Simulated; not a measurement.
# MgCl₂: a changed input and its effect

System: MgCl₂ (R-3m, 9 atoms in the cell).
Method of the first run: DFT PBEsol, scalar-relativistic, plane waves, PAW, no spin polarisation.

The structure derives from a Materials Project entry. Text and figures count atoms from 1; the logs count them from 0 in places.

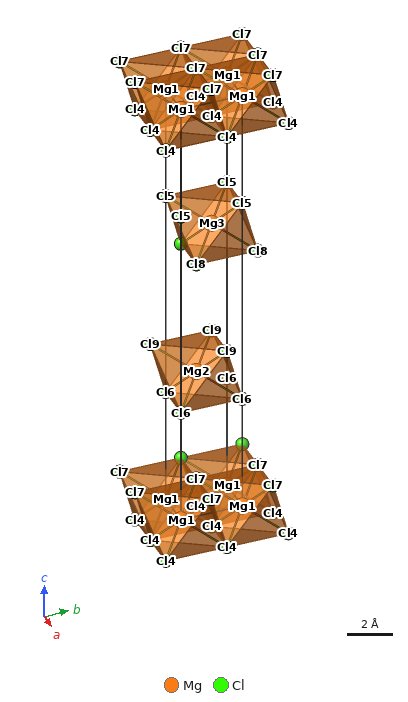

**Figure 1.** The structure as given in the input (polyhedral view of the cell of the calculation, seen slightly off an axis; polyhedra are completed across the faces of the cell; atoms are numbered from 1 in the order of the input).

## Input file, the first run
```yaml
crystal:
  lattice:
    - [3.6208188051, 0.0, 0.0]
    - [-1.8104094026, 3.1357210677, 0.0]
    - [0.0, 0.0, 18.9276633475]
  atoms:
    - { symbol: Mg, position: [0.0, 0.0, 0.0] }
    - { symbol: Mg, position: [0.6666666667, 0.3333333333, 0.3333333333] }
    - { symbol: Mg, position: [0.3333333333, 0.6666666667, 0.6666666667] }
    - { symbol: Cl, position: [0.3333333333, 0.6666666667, 0.9276409296] }
    - { symbol: Cl, position: [0.0, 0.0, 0.7390257371] }
    - { symbol: Cl, position: [0.0, 0.0, 0.2609742629] }
    - { symbol: Cl, position: [0.6666666667, 0.3333333333, 0.0723590704] }
    - { symbol: Cl, position: [0.6666666667, 0.3333333333, 0.5943075963] }
    - { symbol: Cl, position: [0.3333333333, 0.6666666667, 0.4056924037] }
basis:
  ecutwfc: 420
kpoints:
  mp_grid: { grid: [9, 9, 2] }
  band_path: { path: [VBM, CBM], npoints: 2 }
hamiltonian:
  xc: pbesol
scf:
  occupations: { method: gaussian, width: 0.02 }
output:
  forces: true
  stress: true
  eigenvalues: true
checkpoint:
  read: start.run
  write: ck
  compress: false
  write_wavefunctions: false
  write_every: 100000
```

Hardware: 1 thread of an x86-64 CPU, shared host.

## Output, shortened to warnings, some set-up lines, iterations and results (the first run)
```
Basis set: ecut = 420 eV, 4143 PW (Γ), exchange–correlation on 50×50×256 points (8 copies of the dense FFT grid, shifted against one another)
Symmetry: 36 space group operations
k-points: 24 of 162
Initial density: read from a saved state, or passed on in memory by an earlier SCF of this step, an earlier step, the calling program or the single point that the run made first
[...]
SCF iter   1: F=—  HF=-12117.869100 eV  |F-HF|=—  |Δ(HF+E_count)|=         —  Δρ=1.86e-6  dr2=1.80e-8  ethr=2.28e-7  ⟨swp⟩=3.8  Hψ=8185  notcnv=0
SCF iter   2: F=—  HF=-12117.869239 eV  |F-HF|=—  |Δ(HF+E_count)|=   1.38e-4  Δρ=7.56e-7  dr2=1.77e-9  ethr=2.49e-11  ⟨swp⟩=9.7  Hψ=4985  notcnv=0
SCF iter   3: F=-12117.869239 eV  HF=-12117.869239 eV  |F-HF|=2.58e-9  |Δ(HF+E_count)|=   4.07e-9  Δρ=3.91e-7  dr2=6.87e-10  ethr=2.46e-12  ⟨swp⟩=1.8  Hψ=3111  notcnv=0
SCF 1 converged in 3 iterations: F = -12117.869239 eV  dr2 = 6.87e-10
NSCF: frozen V_eff on 34 k-points
NSCF: frozen V_eff on 34 k-points
NSCF: frozen V_eff on 34 k-points
NSCF: frozen V_eff on 29 k-points
NSCF: frozen V_eff on 4 k-points
NSCF: frozen V_eff on 14 k-points
NSCF: frozen V_eff on 11 k-points
NSCF: frozen V_eff on 23 k-points
NSCF: frozen V_eff on 4 k-points
NSCF: frozen V_eff on 10 k-points
NSCF: frozen V_eff on 7 k-points
NSCF: frozen V_eff on 3 k-points
SCF converged after 3 iterations
Free energy (F): -12117.869239 eV
Harris-Foulkes:  -12117.869239 eV  (|F-HF|=2.58e-9)
Internal energy: -12117.869239 eV  (E = F + TS)
E sigma→0 (E₀):  -12117.869239 eV
Fermi energy:    4.062664 eV
--- Per-component energies (eV) ---
  E_band       = -1269.396613
  E_kinetic    = 1198.044393
  E_local      = -7828.972877  (includes V_loc(G=0)·N_el)
  E_nonlocal   = 461.105410
  E_hartree    = 2904.566107
  E_xc         = -724.309109
  E_vxc        = -843.039447  (∫ρ·V_xc dr)
  E_paw        = -4695.367703  (= ΣΔE_a)
  E_vpaw       = -65.668054  (= ΣTr[D̂ρ^β])
  E_aug_tail   = 0.000562  (compensation charges beyond the density's cutoff)
  E_ewald      = -3433.583202
  E_core_change = 0.647179  (= ΣΔE_core)
  E_smearing   = -0.000000  (= −TS)
  E_closure    = -0.000000  (closes the sum)
  Σ components = -12117.869239   (vs F -12117.869239, Δ=0.00e0)
--- Forces (eV/Å), atoms counted from 1 ---
  atom   1  Mg     0.00000000     0.00000000     0.00000000
  atom   2  Mg    -0.00000000    -0.00000000    -0.00000000
  atom   3  Mg     0.00000000     0.00000000     0.00000000
  atom   4  Cl     0.00000000    -0.00000000    -0.00284241
  atom   5  Cl    -0.00000000     0.00000000     0.00284241
  atom   6  Cl    -0.00000000    -0.00000000    -0.00284241
  atom   7  Cl    -0.00000000     0.00000000     0.00284241
  atom   8  Cl     0.00000000    -0.00000000    -0.00284241
  atom   9  Cl    -0.00000000     0.00000000     0.00284241
  max |Σ_I F_I| component: 2.47e-17 eV/Å
--- Stress (GPa, compression-positive) ---
        0.008220       0.000000      -0.000000
        0.000000       0.008220       0.000000
       -0.000000       0.000000       0.024960
  P = ⅓ Tr σ = 0.0138 GPa (0.138 kbar)
```

For the second run the input was changed thus:
```diff
-    - [3.6208188051, 0.0, 0.0]
-    - [-1.8104094026, 3.1357210677, 0.0]
-    - [0.0, 0.0, 18.9276633475]
+    - [3.6235444843, 0.0, 0.0]
+    - [-1.8117722422, 3.1380815752, 0.0]
+    - [0.0, 0.0, 18.5491100806]
-    - { symbol: Cl, position: [0.3333333333, 0.6666666667, 0.9276409296] }
-    - { symbol: Cl, position: [0.0, 0.0, 0.7390257371] }
-    - { symbol: Cl, position: [0.0, 0.0, 0.2609742629] }
-    - { symbol: Cl, position: [0.6666666667, 0.3333333333, 0.0723590704] }
-    - { symbol: Cl, position: [0.6666666667, 0.3333333333, 0.5943075963] }
-    - { symbol: Cl, position: [0.3333333333, 0.6666666667, 0.4056924037] }
+    - { symbol: Cl, position: [0.3333333319, 0.6666666681, 0.9262082109] }
+    - { symbol: Cl, position: [1.4e-09, -1.4e-09, 0.7404584558] }
+    - { symbol: Cl, position: [-1.4e-09, 1.4e-09, 0.2595415442] }
+    - { symbol: Cl, position: [0.6666666681, 0.3333333319, 0.0737917891] }
+    - { symbol: Cl, position: [0.6666666653, 0.3333333347, 0.5928748775] }
+    - { symbol: Cl, position: [0.3333333347, 0.6666666653, 0.4071251225] }
```

Predict how the results change.

With the same functional and potentials, the second run lies 0.14 meV per atom higher. The gap on the mesh goes from 5.63 to 5.57 eV. The volume per atom goes from 23.88 to 23.44 Å³. The plane waves at Γ go from 4143 to 4093.

## Output, shortened to warnings, some set-up lines, iterations and results (the second run)
```
Basis set: ecut = 420 eV, 4093 PW (Γ), exchange–correlation on 50×50×250 points (8 copies of the dense FFT grid, shifted against one another)
Symmetry: 36 space group operations
k-points: 24 of 162
Initial density: read from a saved state, or passed on in memory by an earlier SCF of this step, an earlier step, the calling program or the single point that the run made first
[...]
SCF iter   1: F=—  HF=-12117.868043 eV  |F-HF|=—  |Δ(HF+E_count)|=         —  Δρ=7.11e-7  dr2=1.22e-9  ethr=2.46e-7  ⟨swp⟩=3.9  Hψ=8208  notcnv=0
SCF iter   2: F=—  HF=-12117.868011 eV  |F-HF|=—  |Δ(HF+E_count)|=   3.23e-5  Δρ=3.78e-7  dr2=3.82e-10  ethr=1.69e-12  ⟨swp⟩=10.0  Hψ=4987  notcnv=0
SCF iter   3: F=-12117.868011 eV  HF=-12117.868011 eV  |F-HF|=3.46e-11  |Δ(HF+E_count)|=  7.82e-11  Δρ=2.07e-7  dr2=1.04e-10  ethr=1.00e-12  ⟨swp⟩=1.0  Hψ=2257  notcnv=0
SCF 1 converged in 3 iterations: F = -12117.868011 eV  dr2 = 1.04e-10
NSCF: frozen V_eff on 34 k-points
NSCF: frozen V_eff on 34 k-points
NSCF: frozen V_eff on 34 k-points
NSCF: frozen V_eff on 28 k-points
NSCF: frozen V_eff on 4 k-points
NSCF: frozen V_eff on 14 k-points
NSCF: frozen V_eff on 8 k-points
NSCF: frozen V_eff on 23 k-points
NSCF: frozen V_eff on 8 k-points
NSCF: frozen V_eff on 19 k-points
NSCF: frozen V_eff on 4 k-points
NSCF: frozen V_eff on 3 k-points
SCF converged after 3 iterations
Free energy (F): -12117.868011 eV
Harris-Foulkes:  -12117.868011 eV  (|F-HF|=3.46e-11)
Internal energy: -12117.868011 eV  (E = F + TS)
E sigma→0 (E₀):  -12117.868011 eV
Fermi energy:    4.258738 eV
--- Per-component energies (eV) ---
  E_band       = -1256.644246
  E_kinetic    = 1198.003112
  E_local      = -7653.211596  (includes V_loc(G=0)·N_el)
  E_nonlocal   = 461.103954
  E_hartree    = 2823.102706
  E_xc         = -724.311566
  E_vxc        = -843.052773  (∫ρ·V_xc dr)
  E_paw        = -4695.376431  (= ΣΔE_a)
  E_vpaw       = -65.692834  (= ΣTr[D̂ρ^β])
  E_aug_tail   = 0.000564  (compensation charges beyond the density's cutoff)
  E_ewald      = -3527.825935
  E_core_change = 0.647179  (= ΣΔE_core)
  E_smearing   = -0.000000  (= −TS)
  E_closure    = -0.000000  (closes the sum)
  Σ components = -12117.868011   (vs F -12117.868011, Δ=0.00e0)
--- Forces (eV/Å), atoms counted from 1 ---
  atom   1  Mg     0.00000000     0.00000000     0.00000000
  atom   2  Mg     0.00000000     0.00000000     0.00000000
  atom   3  Mg     0.00000000     0.00000000     0.00000000
  atom   4  Cl    -0.00000000    -0.00000000     0.00455317
  atom   5  Cl     0.00000000     0.00000000    -0.00455317
  atom   6  Cl    -0.00000000    -0.00000000     0.00455317
  atom   7  Cl     0.00000000     0.00000000    -0.00455317
  atom   8  Cl    -0.00000000    -0.00000000     0.00455317
  atom   9  Cl     0.00000000     0.00000000    -0.00455317
  max |Σ_I F_I| component: 2.78e-17 eV/Å
--- Stress (GPa, compression-positive) ---
       -0.041623       0.000000       0.000000
       -0.000000      -0.041623       0.000000
        0.000000       0.000000       0.061331
  P = ⅓ Tr σ = -0.0073 GPa (-0.073 kbar)
```

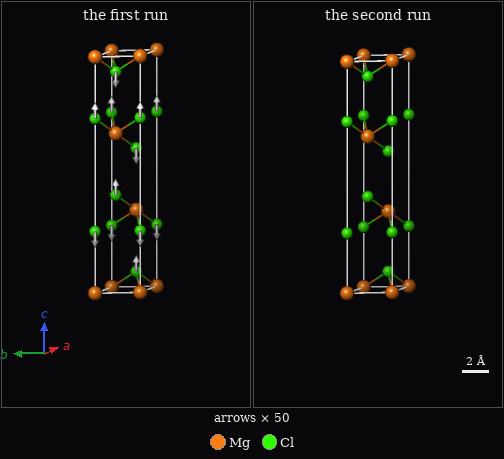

**Figure 2.** The two input geometries at one scale (ball-and-stick view of the cell of the calculation, seen at an oblique angle). The white arrows on the first give the shifts of the atoms relative to the cell, with their mean removed, magnified 50 times. The largest moves relative to the cell, 0.027 Å, are those of Cl atoms. Mg stays in place. (The mean shift of all atoms is removed.) The volume changes by −1.9 %, with a = b 3.621 → 3.624 Å (+0.1 %), c 18.928 → 18.549 Å (−2.0 %).

## The two runs side by side

| quantity | the first run | the second run |
| --- | --- | --- |
| outcome | converged | converged |
| free energy per atom (eV) | −1346.4299 | −1346.4298 |
| gap on the mesh (eV) | 5.63 | 5.57 |
| pressure (GPa) | 0.01 | −0.01 |
| volume per atom (Å³) | 23.88 | 23.44 |
| largest force (eV/Å) | 0.003 | 0.005 |
| irreducible k-points | 24 | 24 |
| plane waves at Γ | 4143 | 4093 |
| wall time (shared host) | 32 s | 33 s |
